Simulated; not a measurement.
# What a change does: single-point calculation on WN2

System: WN2 (3 atoms in the cell).
Method of run 1: DFT PBE, scalar-relativistic, plane waves, PAW, no spin polarisation.

The structure comes from a database or a generator, so it may or may not be a known phase. Text and figures count atoms from 1; the logs count them from 0 in places.

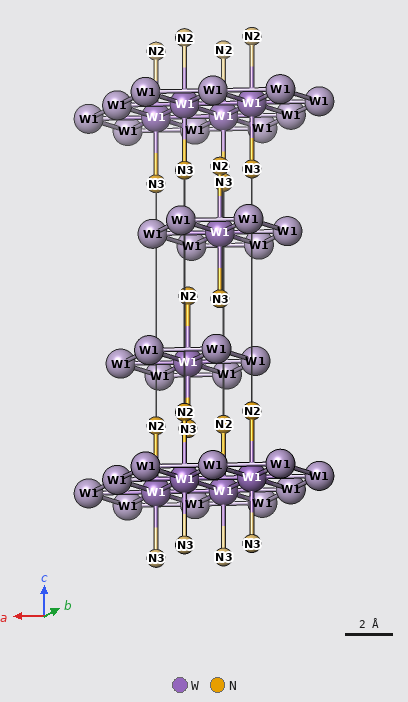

Fig. 1: The input geometry (ball-and-stick view of the cell 3 times as large as that of the calculation, set on its symmetry axes, seen at an oblique angle; neighbours outside the cell are drawn fainter; atoms are numbered from 1 in the order of the input). An atom can appear more than once, as a periodic image.

Input, run 1:
```yaml
crystal:
  lattice:
    - [1.44499924, 0.8342707, 5.46667004]
    - [-1.44499924, 0.8342707, 5.46667004]
    - [0.0, -1.6685414, 5.46667004]
  atoms:
    - { symbol: W, position: [0.0, 0.0, 0.0] }
    - { symbol: "N", position: [0.177, 0.177, 0.177] }
    - { symbol: "N", position: [0.823, 0.823, 0.823] }
basis:
  ecutwfc: 420
kpoints:
  mp_grid: { grid: [6, 6, 6] }
hamiltonian:
  xc: pbe
scf:
  occupations: { method: gaussian, width: 0.1 }
  lower_state_search: "off"
output:
  forces: true
  stress: true
  eigenvalues: true
```

Launched with:
```bash
dft run input.yaml --threads 1 --pin off --max-ram 2560MiB --backend cpu --events-out ev --progress --plain --runs-dir out
```

Hardware: 1 thread of Intel Xeon @ 2.50GHz (Skylake/Cascade Lake), 189 GiB of memory available, shared host.

Output, shortened to warnings, some set-up lines, iterations and results (run 1):
```
Basis set: ecut = 420 eV, 781 PW (Γ), FFT grids on a1−a3, a2−a3, a3, exchange–correlation on 40×40×80 points (8 copies of the dense FFT grid, shifted against one another)
Symmetry: 12 space group operations
k-points: 32 of 216
Initial density: superposition of atomic densities (neutral atoms: chi_scale 0, normalization atom), corrected by the library's trained network
[...]
SCF iter   1: F=—  HF=-11144.260021 eV  |F-HF|=—  |Δ(HF+E_count)|=         —  Δρ=9.98e-3  dr2=8.10e-2  ethr=1.77e-3  ⟨swp⟩=5.2  Hψ=2213  notcnv=0
SCF iter   2: F=—  HF=-11144.259364 eV  |F-HF|=—  |Δ(HF+E_count)|=   6.57e-4  Δρ=7.10e-3  dr2=5.32e-2  ethr=3.37e-4  ⟨swp⟩=1.0  Hψ=768  notcnv=0
SCF iter   3: F=—  HF=-11144.255666 eV  |F-HF|=—  |Δ(HF+E_count)|=   3.70e-3  Δρ=1.29e-3  dr2=2.56e-4  ethr=2.22e-4  ⟨swp⟩=1.0  Hψ=512  notcnv=0
SCF iter   4: F=—  HF=-11144.255713 eV  |F-HF|=—  |Δ(HF+E_count)|=   4.65e-5  Δρ=3.43e-4  dr2=3.06e-5  ethr=1.07e-6  ⟨swp⟩=2.2  Hψ=740  notcnv=0
SCF iter   5: F=—  HF=-11144.255721 eV  |F-HF|=—  |Δ(HF+E_count)|=   8.49e-6  Δρ=5.90e-5  dr2=1.20e-6  ethr=1.28e-7  ⟨swp⟩=2.4  Hψ=786  notcnv=0
SCF iter   6: F=—  HF=-11144.255721 eV  |F-HF|=—  |Δ(HF+E_count)|=   8.05e-8  Δρ=2.05e-5  dr2=3.17e-7  ethr=4.17e-10  ⟨swp⟩=6.0  Hψ=2372  notcnv=0
SCF iter   7: F=-11144.255721 eV  HF=-11144.255721 eV  |F-HF|=2.70e-9  |Δ(HF+E_count)|=   3.63e-8  Δρ=3.58e-6  dr2=5.86e-9  ethr=4.17e-10  ⟨swp⟩=4.0  Hψ=1591  notcnv=0
SCF 1 converged in 7 iterations: F = -11144.255721 eV  dr2 = 5.86e-9
SCF converged after 7 iterations
Free energy (F): -11144.255721 eV
Harris-Foulkes:  -11144.255721 eV  (|F-HF|=2.70e-9)
Internal energy: -11144.240098 eV  (E = F + TS)
E sigma→0 (E₀):  -11144.247909 eV
Entropy (-TS):   -0.015623 eV (-5.208 meV/atom)
Fermi energy:    11.860018 eV
--- Per-component energies (eV) ---
  E_band       = -199.251347
  E_kinetic    = 685.678761
  E_local      = -1247.460986  (includes V_loc(G=0)·N_el)
  E_nonlocal   = 96.202790
  E_hartree    = 402.926967
  E_xc         = -379.105699
  E_vxc        = -380.864441  (∫ρ·V_xc dr)
  E_paw        = -8812.997573  (= ΣΔE_a)
  E_vpaw       = -158.661547  (= ΣTr[D̂ρ^β])
  E_aug_tail   = 0.000091  (compensation charges beyond the density's cutoff)
  E_ewald      = -1889.484449
  E_smearing   = -0.015623  (= −TS)
  E_closure    = 0.000000  (closes the sum)
  Σ components = -11144.255721   (vs F -11144.255721, Δ=0.00e0)
--- Forces (eV/Å), atoms counted from 1 ---
  atom   1  W     -0.00000000     0.00000000    -0.00000000
  atom   2  N     -0.00000000    -0.00000000     0.85143316
  atom   3  N      0.00000000     0.00000000    -0.85143316
  max |Σ_I F_I| component: 3.33e-16 eV/Å
--- Stress (GPa, compression-positive) ---
      -19.972659       0.000000      -0.000000
        0.000000     -19.972659       0.000000
       -0.000000       0.000000     -14.603435
  P = ⅓ Tr σ = -18.1829 GPa (-181.829 kbar)
```

Run 2 used a changed input.

The two runs side by side:

| quantity | run 1 | run 2 |
| --- | --- | --- |
| outcome | converged | converged |
| free energy per atom (eV) | −3714.7519 | −3714.7519 |
| energy per atom, smearing taken to zero (eV) | −3714.7493 | −3714.7493 |
| gap on the mesh (eV) | 0.00 | 0.00 |
| pressure (GPa) | −18.18 | −18.18 |
| largest force (eV/Å) | 0.851 | 0.851 |
| SCF iterations | 7 | 22 |
| irreducible k-points | 32 | 32 |
| plane waves at Γ | 781 | 781 |
| net moment of the cell (μB) | – | 0.00 |
| absolute moment of the cell (μB) | – | 0.00 |
| wall time (shared host) | 2.8 s | 9.8 s |

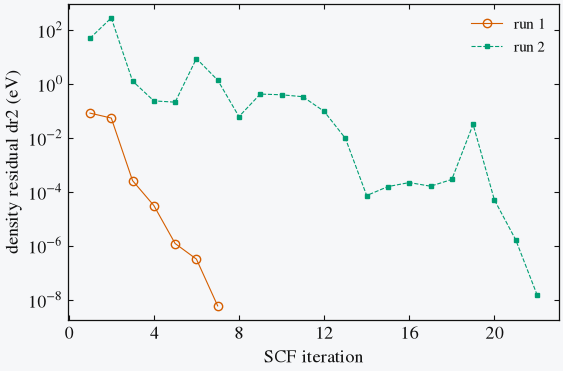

Fig. 2: Convergence of the two runs: density residual dr2 against the SCF iteration. Run 1 takes 7 iterations in all, and run 2 takes 22.

Which change of the input explains these differences?

The change (lines with − go, lines with + come):
```diff
+  populations: true
+magnetization:
+  spin_polarized: true
```

The energy is the same within 0.01 meV per atom. With spin allowed, the absolute moment of the cell comes to 0.00 μB. No starting moments were typed, and not all magnetic orders were tried. The SCF takes 22 iterations against 7. On the same kind of shared host run 2 took about 3.5 times as long. The two runs start from different initial densities, which also moves the count.

Output, shortened to warnings, some set-up lines, iterations and results (run 2):
```
Basis set: ecut = 420 eV, 781 PW (Γ), FFT grids on a1−a3, a2−a3, a3, exchange–correlation on 40×40×80 points (8 copies of the dense FFT grid, shifted against one another)
Symmetry: 12 space group operations
k-points: 32 of 216
Initial density: superposition of atomic densities (chi_scale 0.1, normalization cell, long waves kept (reshape's long-wave potential 0.21 eV rms))
[...]
SCF iter   1: F=—  HF=-11149.201268 eV  |F-HF|=—  |Δ(HF+E_count)|=         —  Δρ=8.65e-2 (↑8.65e-2 ↓8.65e-2)  dr2=4.79e1  dr2_m=0.00e0  M=0.000 μB ∫|m|=0.000 μB  β_m=0.30  …
SCF iter   2: F=—  HF=-11167.531691 eV  |F-HF|=—  |Δ(HF+E_count)|=    1.83e1  Δρ=2.31e-1 (↑2.31e-1 ↓2.31e-1)  dr2=2.72e2  dr2_m=0.00e0  M=0.000 μB ∫|m|=0.000 μB  β_m=0.19  …
SCF iter   3: F=—  HF=-11144.614528 eV  |F-HF|=—  |Δ(HF+E_count)|=    2.29e1  Δρ=2.80e-2 (↑2.80e-2 ↓2.80e-2)  dr2=1.25e0  dr2_m=0.00e0  M=0.000 μB ∫|m|=0.000 μB  β_m=0.60  …
SCF iter   4: F=—  HF=-11141.477730 eV  |F-HF|=—  |Δ(HF+E_count)|=    3.14e0  Δρ=7.80e-2 (↑7.80e-2 ↓7.35e-2)  dr2=2.30e-1  dr2_m=2.01e0  M=3.936 μB ∫|m|=3.936 μB  …
SCF iter   5: F=—  HF=-11143.591694 eV  |F-HF|=—  |Δ(HF+E_count)|=         —  Δρ=3.35e-2 (↑3.35e-2 ↓3.22e-2)  dr2=2.06e-1  dr2_m=3.45e-1  M=2.267 μB ∫|m|=2.267 μB  β_m=0.60  …
[... 13 lines ...]
SCF iter  19: F=—  HF=-11144.258131 eV  |F-HF|=—  |Δ(HF+E_count)|=   2.38e-3  Δρ=2.43e-3 (↑2.43e-3 ↓2.43e-3)  dr2=3.09e-2  dr2_m=0.00e0  M=0.000 μB ∫|m|=0.000 μB  β_m=0.51  …
SCF iter  20: F=—  HF=-11144.255734 eV  |F-HF|=—  |Δ(HF+E_count)|=   2.40e-3  Δρ=9.76e-5 (↑9.76e-5 ↓9.76e-5)  dr2=4.95e-5  dr2_m=0.00e0  M=0.000 μB ∫|m|=0.000 μB  β_m=0.51  …
SCF iter  21: F=—  HF=-11144.255721 eV  |F-HF|=—  |Δ(HF+E_count)|=   1.32e-5  Δρ=1.81e-5 (↑1.81e-5 ↓1.81e-5)  dr2=1.66e-6  dr2_m=0.00e0  M=0.000 μB ∫|m|=0.000 μB  β_m=0.69  …
SCF iter  22: F=-11144.255721 eV  HF=-11144.255721 eV  |F-HF|=1.43e-8  |Δ(HF+E_count)|=   1.31e-7  Δρ=2.02e-6 (↑2.02e-6 ↓2.02e-6)  dr2=1.55e-8  dr2_m=0.00e0  M=0.000 μB …
SCF 1 converged in 22 iterations: F = -11144.255721 eV  dr2 = 1.55e-8
SCF converged after 22 iterations
Magnetization: 0.0000 μB (12.0000 up, 12.0000 down)
Absolute magnetization: 0.0000 μB (∫|ρ↑−ρ↓|)
Spin contamination: 0.0000 ħ² per cell (⟨S²⟩ above its minimum at these occupations)
Per-site moments (μB) at R_I (Å): [(0.0, 1.1921243728622464), (0.0, 0.7023297186372406), (0.0, 0.7023297186372406)]
Free energy (F): -11144.255721 eV
Harris-Foulkes:  -11144.255721 eV  (|F-HF|=1.43e-8)
Internal energy: -11144.240098 eV  (E = F + TS)
E sigma→0 (E₀):  -11144.247909 eV
Entropy (-TS):   -0.015623 eV (-5.208 meV/atom)
Fermi energy:    11.860011 eV
--- Per-component energies (eV) ---
  E_band       = -199.251569
  E_kinetic    = 685.678959
  E_local      = -1247.460936  (includes V_loc(G=0)·N_el)
  E_nonlocal   = 96.202882
  E_hartree    = 402.926672
  E_xc         = -379.105750
  E_vxc        = -380.864509  (∫ρ·V_xc dr)
  E_paw        = -8812.997567  (= ΣΔE_a)
  E_vpaw       = -158.661561  (= ΣTr[D̂ρ^β])
  E_aug_tail   = 0.000091  (compensation charges beyond the density's cutoff)
  E_ewald      = -1889.484449
  E_smearing   = -0.015623  (= −TS)
  E_closure    = -0.000000  (closes the sum)
  Σ components = -11144.255721   (vs F -11144.255721, Δ=0.00e0)
--- Forces (eV/Å), atoms counted from 1 ---
  atom   1  W     -0.00000000     0.00000000    -0.00000000
  atom   2  N     -0.00000000    -0.00000000     0.85144083
  atom   3  N      0.00000000     0.00000000    -0.85144083
  max |Σ_I F_I| component: 1.11e-16 eV/Å
--- Stress (GPa, compression-positive) ---
      -19.972608       0.000000      -0.000000
        0.000000     -19.972608       0.000000
       -0.000000       0.000000     -14.603163
  P = ⅓ Tr σ = -18.1828 GPa (-181.828 kbar)
--- Löwdin populations: 3 sites ---
  site symbol       q [e]    m [muB]
     0      W     13.5861     0.0000
     1      N      5.1329     0.0000
     2      N      5.1329     0.0000
  spilling = 0.006175 (of n_electrons = 24.000000)
```

For both runs: Spin–orbit coupling is left out, which matters for W. The cell is under a tension of 18.2 GPa at this level, so it is not at its volume of zero pressure. For run 2: Warnings: spin is on but no starting moments are given; no lower state was ruled out.
